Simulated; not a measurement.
AsRu

Input file:

```
crystal:
  lattice:
    - [5.7315034, 0.0, 0.0]
    - [0.0, 3.34277818, 0.0]
    - [0.0, 0.0, 6.36869092]
  atoms:
    - { symbol: As, position: [0.69622015, 0.25, 0.06990481] }
    - { symbol: As, position: [0.30377985, 0.75, 0.93009519] }
    - { symbol: As, position: [0.19622015, 0.25, 0.43009519] }
    - { symbol: As, position: [0.80377985, 0.75, 0.56990481] }
    - { symbol: Ru, position: [0.49457089, 0.25, 0.70446356], spin: -0.2 }
    - { symbol: Ru, position: [0.50542911, 0.75, 0.29553644], spin: -0.2 }
    - { symbol: Ru, position: [0.99457089, 0.25, 0.79553644], spin: -0.2 }
    - { symbol: Ru, position: [0.00542911, 0.75, 0.20446356], spin: -0.2 }
basis:
  ecutwfc: 420
kpoints:
  mp_grid: { grid: [6, 10, 6] }
hamiltonian:
  xc: pbesol
scf:
  occupations: { method: gaussian, width: 0.1 }
output:
  forces: true
  stress: true
  eigenvalues: true
  populations: true
  write_density: true
  write_potential: true
  elf: true
  volumetric_format: npy
magnetization:
  spin_polarized: true
relax:
  adjacent_minimum: "off"
  f_tol: 0.005
  max_steps: 80
  cell: { stress_tol: 0.05 }
```

Run with:

```sh
dft run input.yaml --threads 2 --pin off --max-ram 5120MiB --backend cpu --events-out ev --progress --plain --runs-dir out
```

Below, planes, directions and counts refer to the conventional cell (a = 5.70 Å, b = 3.29 Å, c = 6.35 Å, α = 90.00°, β = 90.00°, γ = 90.00°).

The fields are those of the run's last geometry, not of the input's.

Space group Pnma; a cell that goes back to a database of computed crystals (as listed there, or changed since), not necessarily the ambient phase; the program warned that a starting moment wasn't kept; spin-polarised, but the moments vanished.

All numbers below come from DFT PBEsol, scalar-relativistic, plane waves, PAW.

The density is the valence pseudo-density of a PAW calculation; it isn't the true density close to the nuclei.

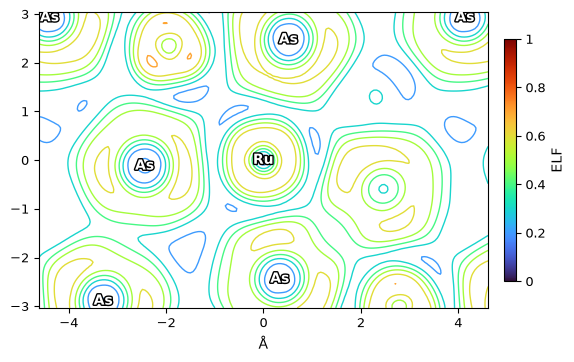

Figure 1. ELF on the (111) plane of the conventional cell.

Read the bonding off the picture.

Answer. The plane passes through As and Ru nuclei.
Atoms just off the plane (As, 0.4 Å away and Ru, 0.3 Å away) can leave unmarked features too.
As–Ru (2.45 Å): the ELF is about 0.35 at the midpoint.
As–Ru (2.53 Å): the ELF is about 0.40 at the midpoint.
The features right at Ru lie inside the PAW spheres, where the map follows smoothed inner orbitals and isn't to be read closely.

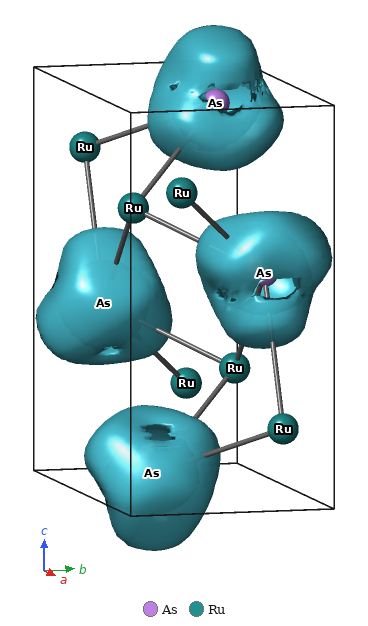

Figure 2. Isosurface of the ELF at 0.55 (cyan), seen slightly off an axis. Core shells and regions of very low density are left out. Sticks mark near contacts.

Where are the electrons localised?

Answer. The ELF exceeds this value in four regions wrapped around As (the valence shell of each), counted in one cell of 8 atoms. Any copies at cell faces, edges or corners count once.

Does the calculation make it a metal, or give it a gap?

Answer. It is gapless in this calculation (a metal or semimetal).

Timing: a run of the PBEsol cell relaxation behind this (8 atoms in its input) took 12 min of wall time on 2 threads of Arm Neoverse V1, with a peak memory of 1.4 GiB. The host was shared, so the time is rough. The program was a development build.
